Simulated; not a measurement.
# SnO (Pmn2_1): band structure with PBEsol

Aim: the band structure of SnO with PBEsol.

All numbers are computed with an electronic-structure code; they aren't measurements. Logs are shortened: lines on timing, memory, paths and dates and some standing lists are left out, and cuts for length are marked.

## Step 1: The crystal as given

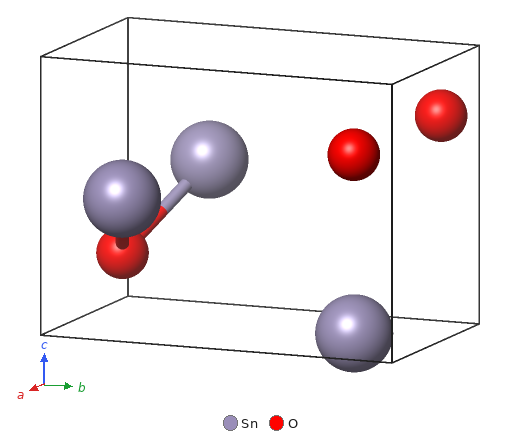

The structure, seen slightly off an axis (tin purple, oxygen red).

The cell comes from a database or a generator and needn't be the stable form of this composition.

## Step 2: Band structure, PBEsol

Contents of input.yaml:

```yaml
crystal:
  lattice:
    - [3.355005, 0.0, 0.0]
    - [0.0, 5.674104, 0.0]
    - [0.0, 0.0, 4.22197]
  atoms:
    - { symbol: Sn, position: [0.5, 0.768091, 0.013144] }
    - { symbol: Sn, position: [0.0, 0.231909, 0.513144] }
    - { symbol: O, position: [0.5, 0.10875, 0.236857] }
    - { symbol: O, position: [0.0, 0.89125, 0.736857] }
hamiltonian:
  xc: pbesol
  pseudopotentials: { kind: paw }
kpoints:
  mp_grid: { grid: [8, 5, 6] }
  band_path:
    path:
      - [[0.0, 0.0, 0.0], [-0.5, 0.0, 0.0], [-0.5, 0.0, -0.5], [0.0, 0.0, -0.5], [0.0, 0.0, 0.0], [0.0, -0.5, 0.0], [-0.5, -0.5, 0.0], [-0.5, -0.5, -0.5], [0.0, -0.5, -0.5], [0.0, -0.5, 0.0]]
      - [[0.0, 0.0, -0.5], [0.0, -0.5, -0.5]]
      - [[-0.5, -0.5, 0.0], [-0.5, 0.0, 0.0]]
      - [[-0.5, 0.0, -0.5], [-0.5, -0.5, -0.5]]
    npoints: 14
scf:
  occupations: { method: fermi_dirac, width: 0.05 }
  n_extra_bands: 10
output:
  forces: true
  stress: true
  eigenvalues: true
  fatbands: true
```

Potentials or basis: built-in PAW.

On the command line:

```
dft run input.yaml --threads 2 --pin off --max-ram 5632MiB --backend cpu --events-out ev --progress --plain --runs-dir out
```

What it wrote:

```text
Warning: RAYON_NUM_THREADS=2 ignored (pool sized by the plan → 2); use --threads N
scf.n_extra_bands = 10 over 20 filled bands (N_el = 40.0): the run solves 30 bands
Engine: dft, x86_64-unknown-linux-gnu
Pseudopotentials: kind: paw
Pseudopotential: Sn, paw, valence charge 14, recommended cutoff 420 eV (normal), Sn.paw
Pseudopotential: O, paw, valence charge 6, recommended cutoff 420 eV (normal), O.paw
Functional definition: PBEsol
  exchange = pbesol_x
  correlation = pbesol_c
Crystal: 4 atoms, lattice volume = 80.372 Å³
Basis set: ecut = 420 eV, 1551 PW (Γ), exchange–correlation on 48×80×60 points (8 copies of the dense FFT grid, shifted against one another)
Bands: 30, of which v1, the nominal top of the filled ones, is band 20 counted from 1 (19 counted from 0)
Symmetry: 4 space group operations
Space group: Pmn21 (ITA 31), of the structure as read, at distance tolerance 4.3e-5 Å
k-points: 60 of 240 (time reversal used)
Non-local potential: Sn, projectors of the file, l = 0: 2, l = 1: 2, l = 2: 2, l = 3: 2
Non-local potential: O, projectors of the file, l = 0: 2, l = 1: 2, l = 2: 1
PAW form: soft (Blöchl's): semilocal exchange-correlation on the pseudo side does not see the compensation charge
PAW frozen core: Sn, regenerated for the run's functional, and the local potential with it (the file was generated under x = pbe(κ = 0.804, μ = 0.2195149727645171), c = pbe(β = 0.06672455060314922))
PAW frozen core: O, regenerated for the run's functional, and the local potential with it (the file was generated under x = pbe(κ = 0.804, μ = 0.2195149727645171), c = pbe(β = 0.06672455060314922))
PAW one-centre angular grid: Sn, 590 points (default); XC on 64 Gauss nodes
PAW one-centre angular grid: O, 110 points (default); XC on 64 Gauss nodes
Initial density: superposition of atomic densities (neutral atoms: chi_scale 0, normalization atom), corrected by the library's trained network
Initial wavefunctions: pseudopotential atomic-orbital guess
Functional: x = pbesol(κ = 0.804, μ = 0.12345679012345678), c = pbesol(β = 0.046)
SCF iter   1: F=—  HF=-13021.033455 eV  |F-HF|=—  |Δ(HF+E_count)|=         —  Δρ=1.39e-2  dr2=1.50e-1  ethr=1.77e-3  ⟨swp⟩=6.5  Hψ=8794  notcnv=0  defer=45
preconditioner: auto → Resta (q_TF=auto, 2.429 Å⁻¹)  ε∞=2.6  [insulator: Δε(μ)=1.335 eV  Ē_g=20.705 eV  σ=0.050 eV  W_gap=1.00  n_scr=20 (ndim 8)  ℏωp=26.2 eV  f_vac=0.008  D(μ)=0.00/eV (n_scr^D=0)  ε∞_Penn≈2.6]
SCF iter   2: F=—  HF=-13021.006992 eV  |F-HF|=—  |Δ(HF+E_count)|=   2.65e-2  Δρ=5.27e-3  dr2=2.62e-2  ethr=3.74e-4  ⟨swp⟩=2.0  Hψ=2635  notcnv=0  defer=240
SCF iter   3: F=—  HF=-13021.002018 eV  |F-HF|=—  |Δ(HF+E_count)|=   4.97e-3  Δρ=7.46e-4  dr2=4.47e-4  ethr=6.56e-5  ⟨swp⟩=2.0  Hψ=2258  notcnv=0  defer=244
SCF iter   4: F=—  HF=-13021.001959 eV  |F-HF|=—  |Δ(HF+E_count)|=   5.95e-5  Δρ=1.08e-4  dr2=8.14e-6  ethr=1.12e-6  ⟨swp⟩=2.0  Hψ=2041  notcnv=0  defer=244
SCF iter   5: F=—  HF=-13021.001940 eV  |F-HF|=—  |Δ(HF+E_count)|=   1.89e-5  Δρ=2.59e-5  dr2=3.14e-7  ethr=2.03e-8  ⟨swp⟩=2.0  Hψ=2755  notcnv=0  defer=244
SCF iter   6: F=-13021.001940 eV  HF=-13021.001940 eV  |F-HF|=5.88e-9  |Δ(HF+E_count)|=   1.16e-7  Δρ=6.46e-6  dr2=3.18e-8  ethr=2.50e-10  ⟨swp⟩=9.5  Hψ=9834  notcnv=0
SCF 1 converged in 6 iterations: F = -13021.001940 eV  dr2 = 3.18e-8
NSCF: frozen V_eff on 172 k-points
SCF converged after 6 iterations
Free energy (F): -13021.001940 eV
Harris-Foulkes:  -13021.001940 eV  (|F-HF|=5.88e-9)
Internal energy: -13021.001940 eV  (E = F + TS)
E sigma→0 (E₀):  -13021.001940 eV
Entropy (-TS):   -0.000000 eV (-0.000 meV/atom)
Fermi energy:    7.860931 eV
--- Per-component energies (eV) ---
  E_band       = -259.040447
  E_kinetic    = 719.544565
  E_local      = -3020.939480  (includes V_loc(G=0)·N_el)
  E_nonlocal   = 35.902830
  E_hartree    = 1581.938967
  E_xc         = -902.890088
  E_vxc        = -378.821959  (∫ρ·V_xc dr)
  E_paw        = -8433.571617  (= ΣΔE_a)
  E_vpaw       = -778.603500  (= ΣTr[D̂ρ^β])
  E_aug_tail   = 0.004801  (compensation charges beyond the density's cutoff)
  E_ewald      = -3001.632174
  E_core_change = 0.640255  (= ΣΔE_core)
  E_smearing   = -0.000000  (= −TS)
  E_closure    = 0.000000  (closes the sum)
  Σ components = -13021.001940   (vs F -13021.001940, Δ=0.00e0)
--- Forces (eV/Å), atoms counted from 1 ---
  atom   1  Sn     0.00000000     0.40787565    -0.12495351
  atom   2  Sn     0.00000000    -0.40787565    -0.12495351
  atom   3  O     -0.00000000    -0.11819259     0.12499711
  atom   4  O      0.00000000     0.11819259     0.12499711
  max |Σ_I F_I| component: 8.72e-5 eV/Å
--- Stress (GPa, compression-positive) ---
       -3.724863       0.000000       0.000000
        0.000000      -2.807658       0.000000
        0.000000       0.000000      -2.684765
  P = ⅓ Tr σ = -3.0724 GPa (-30.724 kbar)
--- Band table (eV; the first three rows and the last of 60) ---
  k-point 0: bands = ["-13.9886", "-13.6670", "-13.5760", "-13.5546", "-13.5270", "-13.4906", "-13.4734", "-13.4637", "-13.4241", "-13.4169", "-11.5145", "-9.7835", "-0.3615", "1.3560", "2.9295", "3.3447", "3.6674", "4.5343", "5.1199", "7.1514", "9.7761", "10.2801", "12.9835", "13.0312", "15.1581", "15.1699", "15.8195", "16.3923", "16.6807", "18.3276"]
  k-point 1: bands = ["-13.9724", "-13.6909", "-13.5710", "-13.5542", "-13.5307", "-13.5050", "-13.4697", "-13.4597", "-13.4287", "-13.4195", "-11.3881", "-9.8944", "-0.3153", "1.2493", "2.8584", "3.4310", "3.8007", "4.4655", "5.3267", "6.6923", "9.7230", "10.3591", "12.2209", "13.0471", "15.1193", "15.1586", "16.2931", "17.0885", "17.7461", "18.5744"]
  k-point 2: bands = ["-13.9245", "-13.7608", "-13.5590", "-13.5521", "-13.5390", "-13.5280", "-13.4599", "-13.4497", "-13.4370", "-13.4270", "-11.0567", "-10.1996", "-0.1266", "0.8153", "3.1128", "3.6644", "4.0225", "4.2666", "5.5395", "5.8205", "9.6708", "10.1819", "11.7860", "12.9099", "15.0559", "15.1351", "17.0096", "18.5949", "19.3324", "19.3631"]
  k-point 59: bands = ["-13.9619", "-13.9619", "-13.5601", "-13.5601", "-13.4853", "-13.4853", "-13.4789", "-13.4789", "-13.4015", "-13.4015", "-10.0310", "-10.0310", "-0.0977", "-0.0977", "2.9633", "2.9633", "3.7583", "3.7583", "6.6632", "6.6632", "9.4656", "9.4656", "11.4044", "11.4044", "13.2150", "13.2150", "17.1268", "17.1268", "18.5334", "18.5334"]
```

Run time: 8.9 s. Hardware: 2 threads of Intel Xeon 6975P-C (Granite Rapids), shared host; peak memory 0.48 GiB.

Results:

| Quantity | Value |
| --- | --- |
| Free energy | -13021.0019 eV |
| Pressure | -3.1 GPa |
| Largest force | 0.427 eV/Å |
| Band gap on the k mesh | 1.43 eV, indirect (least direct gap 2.02 eV) |
| Band gap along the path | 1.30 eV, indirect (least direct gap 1.93 eV) |

Forces in eV/Å, atoms in the order of the input:
```
Sn   0.000  0.408 -0.125
Sn   0.000 -0.408 -0.125
O    0.000 -0.118  0.125
O    0.000  0.118  0.125
```

Levels at the corners of the path, in eV from the valence-band top:
| point | band 16 | band 17 | band 18 | band 19 | band 20 | band 21 | band 22 | band 23 | band 24 | band 25 |
| --- | --- | --- | --- | --- | --- | --- | --- | --- | --- | --- |
| Γ | -3.81 | -3.48 | -2.62 | -2.03 | 0.00 | 2.62 | 3.13 | 5.83 | 5.88 | 8.01 |
| X | -4.46 | -2.57 | -2.57 | -1.25 | -1.25 | 2.54 | 2.54 | 5.50 | 5.50 | 6.54 |
| S | -4.06 | -3.14 | -3.14 | -1.08 | -1.08 | 2.06 | 2.06 | 4.57 | 4.57 | 6.84 |
| Y | -3.42 | -3.18 | -3.18 | -1.66 | -1.66 | 2.63 | 2.63 | 5.18 | 5.18 | 7.92 |
| Γ | -3.81 | -3.48 | -2.62 | -2.03 | 0.00 | 2.62 | 3.13 | 5.83 | 5.88 | 8.01 |
| Z | -4.06 | -3.77 | -2.64 | -1.58 | -1.37 | 3.29 | 3.88 | 4.80 | 5.01 | 6.87 |
| U | -4.32 | -2.64 | -2.64 | -0.91 | -0.91 | 1.84 | 1.84 | 6.24 | 6.24 | 7.10 |
| R | -4.20 | -3.42 | -3.42 | -0.43 | -0.43 | 2.39 | 2.39 | 4.11 | 4.11 | 6.07 |
| T | -3.17 | -2.91 | -2.91 | -1.50 | -1.50 | 1.88 | 1.88 | 5.95 | 5.95 | 7.81 |
| Z | -4.06 | -3.77 | -2.64 | -1.58 | -1.37 | 3.29 | 3.88 | 4.80 | 5.01 | 6.87 |
| Y | -3.42 | -3.18 | -3.18 | -1.66 | -1.66 | 2.63 | 2.63 | 5.18 | 5.18 | 7.92 |
| T | -3.17 | -2.91 | -2.91 | -1.50 | -1.50 | 1.88 | 1.88 | 5.95 | 5.95 | 7.81 |
| U | -4.32 | -2.64 | -2.64 | -0.91 | -0.91 | 1.84 | 1.84 | 6.24 | 6.24 | 7.10 |
| X | -4.46 | -2.57 | -2.57 | -1.25 | -1.25 | 2.54 | 2.54 | 5.50 | 5.50 | 6.54 |
| S | -4.06 | -3.14 | -3.14 | -1.08 | -1.08 | 2.06 | 2.06 | 4.57 | 4.57 | 6.84 |
| R | -4.20 | -3.42 | -3.42 | -0.43 | -0.43 | 2.39 | 2.39 | 4.11 | 4.11 | 6.07 |

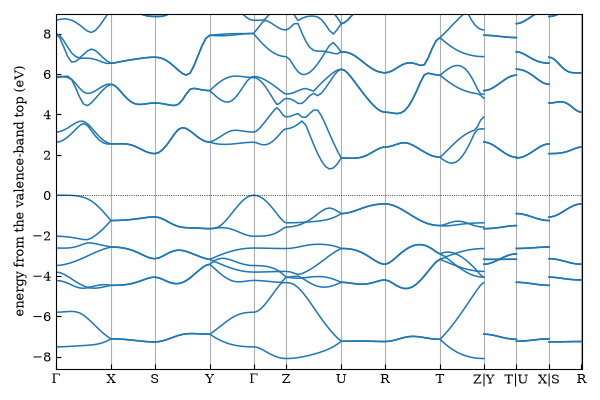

Bands along the path. Deeper bands lie below the picture.

Caveat: the k mesh misses the band edges, so the gap on the mesh is wider than the one along the path; the pressure holds a Pulay correction of +0.4 GPa for the finite cutoff; spin-orbit coupling is left out, which moves the levels of the heavy elements. PBEsol gaps usually lie below the measured ones, often by a third to a half.

## Step 3: The reference run

An earlier run on the cell as given: functional PBEsol; potentials or basis built-in PAW; cutoff 420 eV (not typed: the program's choice for these potentials); k mesh 8 × 5 × 6; occupations fermi-dirac, width 0.05 eV; no spin polarisation.

- Pressure: -3.1 GPa
- Largest force: 0.427 eV/Å
- Band gap on the k mesh: 1.43 eV, indirect (least direct gap 2.02 eV)
